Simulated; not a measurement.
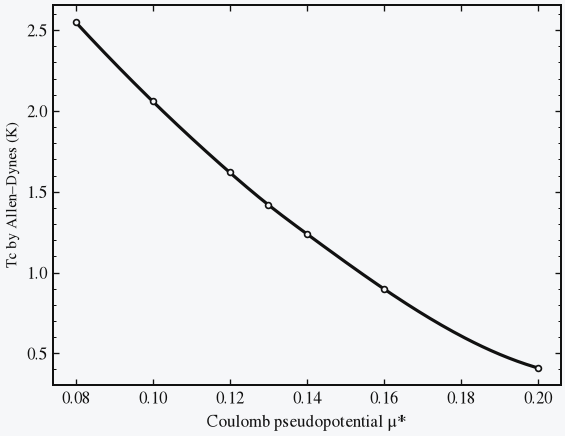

The plot gives the computed Tc by Allen–Dynes against Coulomb pseudopotential μ* for LiBi, space group P4/mmm (No. 123).

Starting cell:
```xyz
2
Lattice="3.3217 0.0000 0.0000 0.0000 3.3217 0.0000 0.0000 0.0000 4.1950" Properties=species:S:1:pos:R:3 pbc="T T T"
Li    1.6609    1.6609    2.0975
Bi    0.0000    0.0000    0.0000
```

Computed with an electronic-structure code: superconducting transition temperature from harmonic electron-phonon coupling by linear response against the Coulomb pseudopotential at the given energy, zero where none is found over 0.1 K, no spin-orbit coupling; plane waves with PAW datasets, Γ-centred k mesh. Level: PBEsol.

```tsv
setting	value
wave cutoff	420 eV
k mesh	12×12×12
occupations	Fermi–Dirac
smearing width	0.15 eV
pressure	0 GPa
phonon method	linear response
q mesh	4×4×4
fine mesh	16×16×16
mu star energy	12.4 meV
```

From this curve and the settings, what does the calculation give for the Tc by anisotropic Eliashberg theory at the same points?

The Tc by anisotropic Eliashberg theory falls from 2.37 K at Coulomb pseudopotential μ* 0.08 to 0.41 K at 0.20.

| Coulomb pseudopotential μ* | Tc by anisotropic Eliashberg theory (K) |
| --- | --- |
| 0.08 | 2.37 |
| 0.10 | 1.88 |
| 0.12 | 1.47 |
| 0.13 | 1.29 |
| 0.14 | 1.12 |
| 0.16 | 0.83 |
| 0.20 | 0.41 |

Limits of the calculation: fine mesh not converged; levels loosely converged; metal sensitive to the k mesh.

Time and hardware: the PBEsol phonon run behind this took 25 min (wall time) on 2 threads (processor not recorded). The program was a development build.
